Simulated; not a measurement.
System: La₂NiO₄, space group I4/mmm (No. 139).

The given structure:
```
CELL_PARAMETERS angstrom
-1.92565 1.92565 6.39363
1.92565 -1.92565 6.39363
1.92565 1.92565 -6.39363
ATOMIC_POSITIONS crystal
La 0.36323 0.36323 0.00000
La 0.63677 0.63677 0.00000
Ni 0.00000 0.00000 0.00000
O 0.50000 0.00000 0.50000
O 0.00000 0.50000 0.50000
O 0.18034 0.18034 0.00000
O 0.81966 0.81966 0.00000
```

Method: plane-wave density functional theory, PAW datasets, Gaussian smearing 0.05 eV: magnetic starts at the geometry given; energies counted from the first row's state on a like mesh; signs (u up, d down) over the magnetic atoms in order. Level: PBE, collinear spin.

PAW set soft_2; wave cutoff 420 eV; k mesh of first row 10×10×10.

Key: 1 = ferromagnetic (signs u); 2 = no spin polarisation; 3 = small parallel starting moments (signs u).

Describe the result: the energy relative to the first start of each magnetic start.

Among these starts the lowest are no. 3 and no. 1, which are equal within what the calculation resolves; no. 2 is 10.77 meV/atom higher.

```tsv
magnetic start	energy relative to the first start (meV/atom)	largest moment (μB)	pressure (GPa)
no. 1	0.00	0.964	-0.01
no. 2	9.98	0.000	-1.13
no. 3	-0.79	0.666	-0.55
```

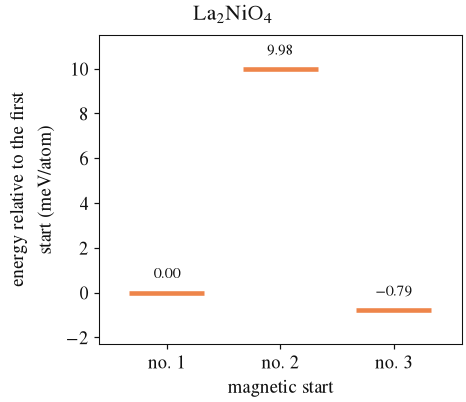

Wall times with 7 atoms in the input, where recorded: PBE single point (2 runs), 2.7 to 9.4 s each; PBE cell relaxation, 69 s. They ran on 4 threads of AMD EPYC 9R45 (Zen 5). The times give a sense of scale, and aren't a controlled comparison. The hosts were shared, so the times are rough. The program was a development build.
